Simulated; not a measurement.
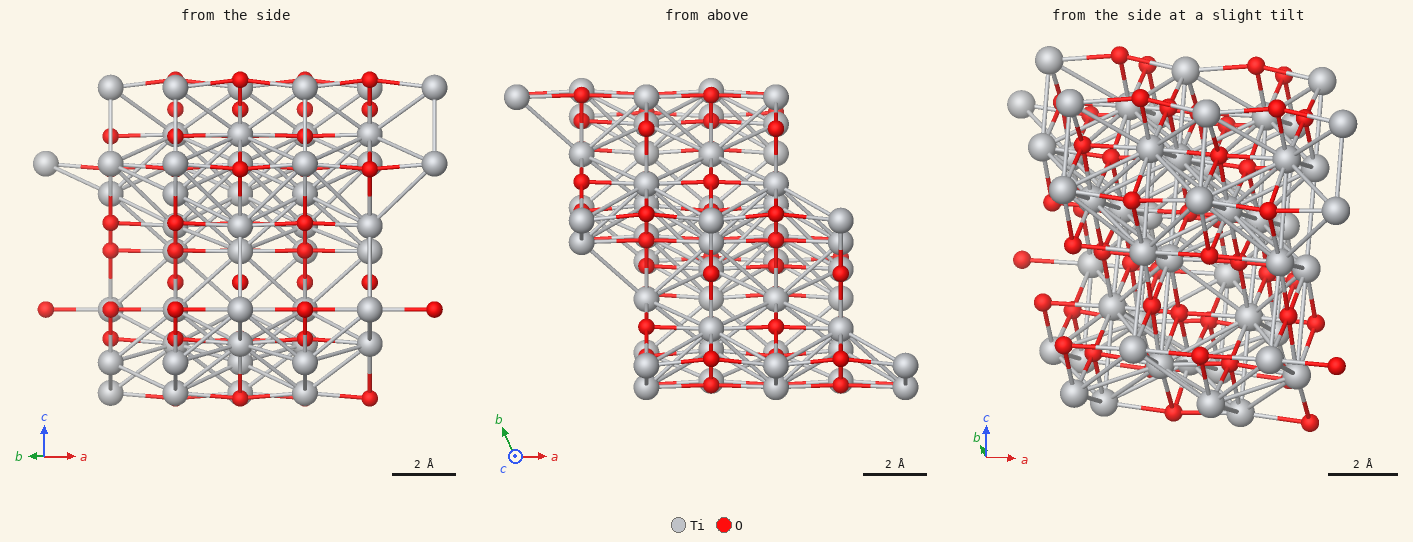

A ball-and-stick picture of a periodic slab, seen from the side, from above and from the side at a slight tilt. The surface normal points up in side views; the vacuum is left out. 2×2 cells are drawn in the plane, with atoms at the edges repeated.

The cell holds 10 Ti, 10 O. The slab was cut from bulk TiO (C2/m).

Question: Which species face the vacuum on either side?

Answer: The top face ends in O and Ti, the bottom face in O and Ti.

Question: What is its extent along the surface normal?

Answer: About 10 Å from the lowest to the highest atom.

Question: What layers make up the slab, from top to bottom?

Answer: Twelve planes: TiO / O / TiO / TiO / Ti / TiO / TiO / O / TiO / TiO / Ti / TiO.

Question: Index the surface.

Answer: (0 0 1).

Run with DFT PBE, scalar-relativistic, plane waves, PAW and these settings: a 420 eV plane-wave basis, k-points on a 9×8×1 grid, Gaussian smearing of 0.1 eV, no spin polarisation.

Question: How much energy takes an electron from the Fermi level to the vacuum on each side?

Answer: 2.66 eV at the top and 2.86 eV at the bottom.

The structure comes from a structure based on an entry of the Crystallography Open Database, from which, or from its relaxed cell, a slab was cut. The atoms were relaxed in a fixed cell with the program, DFT PBE, scalar-relativistic, plane waves, PAW.

Time and hardware: the PBE relaxation behind this (20 atoms in its input) took 8.4 min of wall time on 2 threads of AMD EPYC 9R45 (Zen 5), with a peak memory of 1.9 GiB. The command was `dft run input.yaml --threads 2 --pin off --max-ram 5120MiB --backend cpu --events-out ev --progress --plain --runs-dir out`. The host was shared, and the program was a development build.
